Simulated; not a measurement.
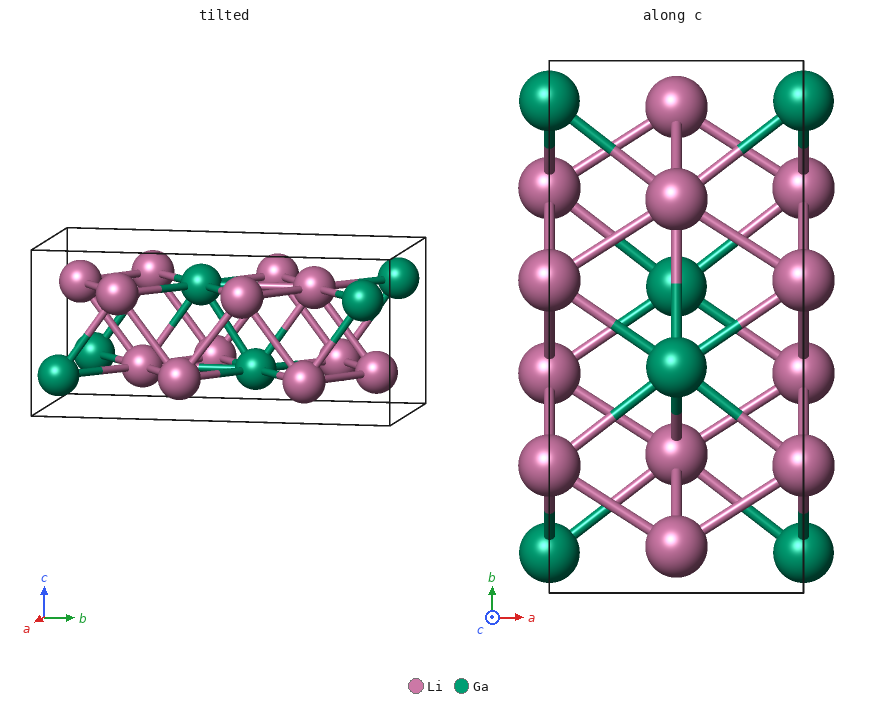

The figure gives a ball-and-stick picture of the atoms, viewed slightly off an axis and along the c axis. The conventional unit cell is drawn as a box. Cell: a = 4.50 Å, b = 9.43 Å, c = 4.31 Å, α = 90.00°, β = 90.00°, γ = 90.00°.

Provenance: a structure as deposited in the Crystallography Open Database. Earlier steps of the study, as a rule a relaxation of our own, may have changed the cell and positions, so they can lie some per cent off the listed ones. It was run through an electronic-structure code as a DFT input.

Caption:

Answer. The material is Li₂Ga. Space group Cmcm (No. 63), lattice base-centred orthorhombic. Atoms per cell: 12 (8 Li, 4 Ga). Within bonding distance, the neighbour counts come to Li 8 to 9 (mean 8.5) and Ga 9.

Computational set-up: DFT r2SCAN, scalar-relativistic, plane waves, PAW, E_cut = 500 eV, k-points about 0.18 Å⁻¹ apart, Gaussian smearing of 0.1 eV, no spin polarisation.

What is the electronic character?

Answer. No gap: in this calculation bands cross the Fermi level.

State the Bader charges by element.

Answer. Li +0.84 e; Ga -1.68 e.

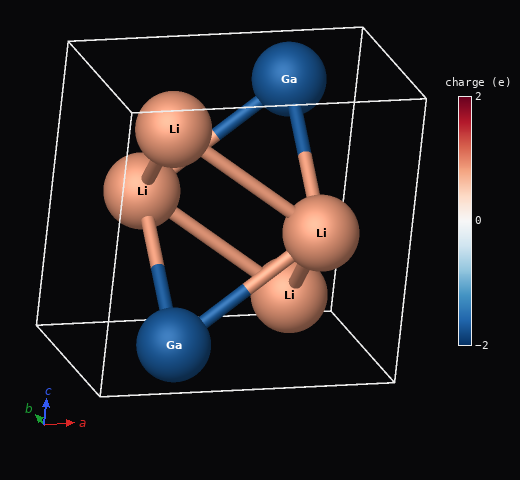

The atoms coloured by those charges. The run's cell of 6 atoms is drawn in a reduced setting, so axes and origin can differ from the first picture.

Does the calculation find this structure at rest?

Answer. Yes. All forces vanish to within 0.01 eV/Å. The pressure is 0.0 GPa, close to zero.

A run of the r2SCAN single point behind this (6 atoms in its input) took 3.6 min of wall time on one thread of Arm Neoverse V1. Launch command: `dft run input.yaml --threads 1 --pin off --max-ram 2560MiB --backend cpu --events-out ev --progress --plain --runs-dir out`. The host was shared with other jobs. The program was a development build.
